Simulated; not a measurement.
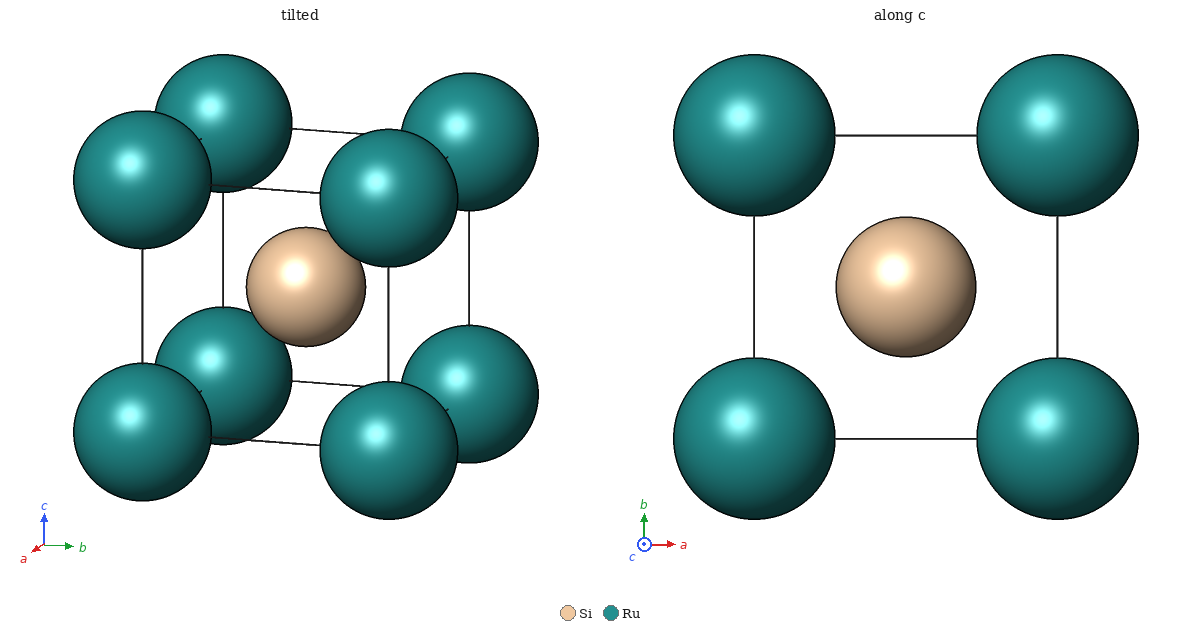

Spheres-only representation of a periodic structure, projected slightly off an axis and along the c axis. The edges of the conventional unit cell are marked. Cell: a = 2.94 Å, b = 2.94 Å, c = 2.94 Å, α = 90.00°, β = 90.00°, γ = 90.00°.

The structure was taken from a structure listed in the Materials Project. Earlier steps of the study may have refined or changed the cell and positions. An electronic-structure calculation with the program was run on it.

Describe the crystal.

The formula is SiRu. Space group: Pm-3m (No. 221). Lattice: primitive cubic. Prototype: caesium chloride (CsCl, B2) type. Counting shared atoms by their share gives 1 Si, 1 Ru, or 2 atoms. About every Si there are eight Ru in a cubic arrangement at about 2.5 Å. Each Ru is bonded to eight Si in a cubic arrangement at about 2.5 Å. Not all metal-metal contacts are counted.

Level of theory and settings: unnamed code, DFT r2SCAN, scalar-relativistic, plane waves, PAW, E_cut = 500 eV, the zone sampled with 18×18×18 points, Gaussian smearing of 0.1 eV, no spin polarisation.

Is it conducting or gapped at this level?

A metal: bands cross the Fermi level.

Give the Bader charge of each element.

Si +0.72 e; Ru -0.72 e.

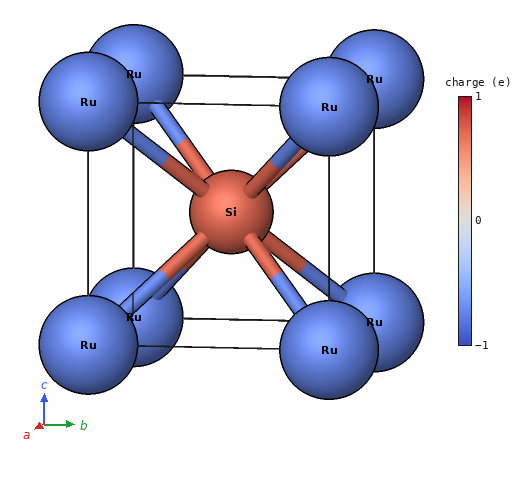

The atoms coloured by those charges. The run's cell of 2 atoms is drawn.

Is the structure relaxed at this level of theory?

No. All forces vanish to within 0.01 eV/Å. The pressure is -6.1 GPa, so the cell would contract.

Timing: the r2SCAN single point behind this (2 atoms in its input) needed 30 s of wall time on one thread of Intel Xeon Platinum 8488C (Sapphire Rapids), with a peak memory of 0.49 GiB. Launch command: `dft run input.yaml --threads 1 --pin off --max-ram 2560MiB --backend cpu --events-out ev --progress --plain --runs-dir out`. The host was shared, so the time is rough. The program was a development build.
